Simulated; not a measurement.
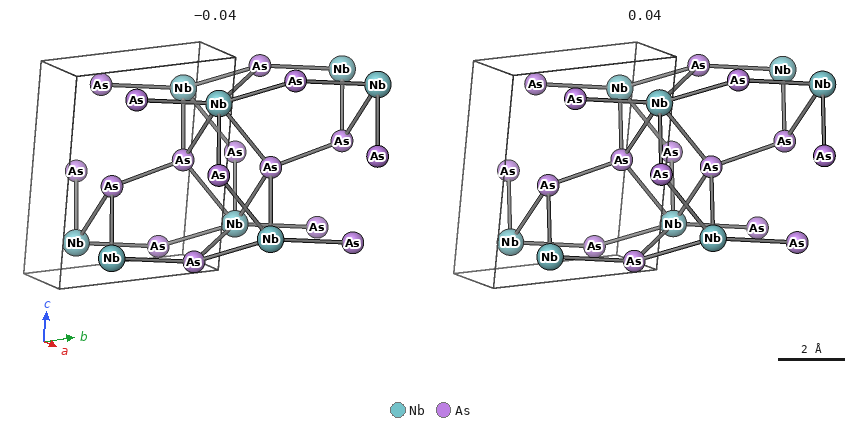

Solid NbAs2 (set up in P-1), held at several strains, with the atoms relaxed (per unit of the tabulated number the cell is strained by 0.5 along [1 1 0], −0.5 along [−2 1 0]). The picture shows the first and the last member. A ball-and-stick model of the cell of the calculation, reduced to other axes, repeated 2 × 2 × 1 with one cell outlined, seen slightly off an axis. Lengths and directions refer to the drawn axes.

Computed with an electronic-structure code: PBEsol, built-in PAW. Settings: plane-wave cutoff 420 eV; k-point mesh 7 × 7 × 4; occupations fermi-dirac; smearing width 0.05 eV; no spin polarisation; atoms relaxed in a fixed cell; force threshold 0.01 eV/Å.

```
strain  energy (meV/atom)
 −0.04               7.17
 −0.02               1.79
 −0.01               0.45
     0               0.00
  0.01                  ?
  0.02               1.79
  0.04               7.17
```

> Estimate the missing row from the others, and compare with the calculation.

A parabola through three neighbouring rows (−0.01, 0, 0.02) gives, with Lagrange weights, (−0.3333)(0.45) + (1.0000)(0.00) + (0.3333)(1.79) = 0.45 meV/atom. The calculation gives 0.45 meV/atom. The estimate is right to the digits shown. From the first member to the last: As–Nb 2.674 → 2.734 Å, As–Nb 2.734 → 2.674 Å, As–Nb 2.671 → 2.653 Å.

The whole series:

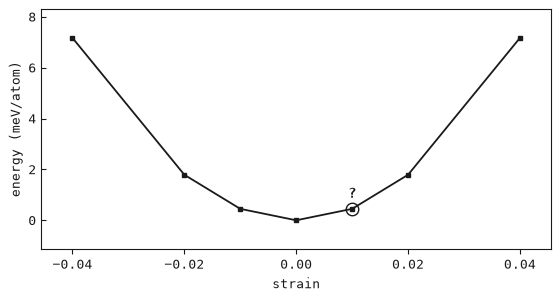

Whether another phase lies lower wasn't checked.

Time and hardware: 7 timed runs behind this (PBEsol relaxation; inputs of 6 atoms) took 12 to 23 s of wall time each (median 17 s), on 2 threads of AMD EPYC 9R45 (Zen 5). Launch command: `dft run input.yaml --threads 2 --pin off --max-ram 5632MiB --backend cpu --events-out ev --progress --plain --runs-dir out`. The hosts were shared, so the times are rough. The program was a development build.
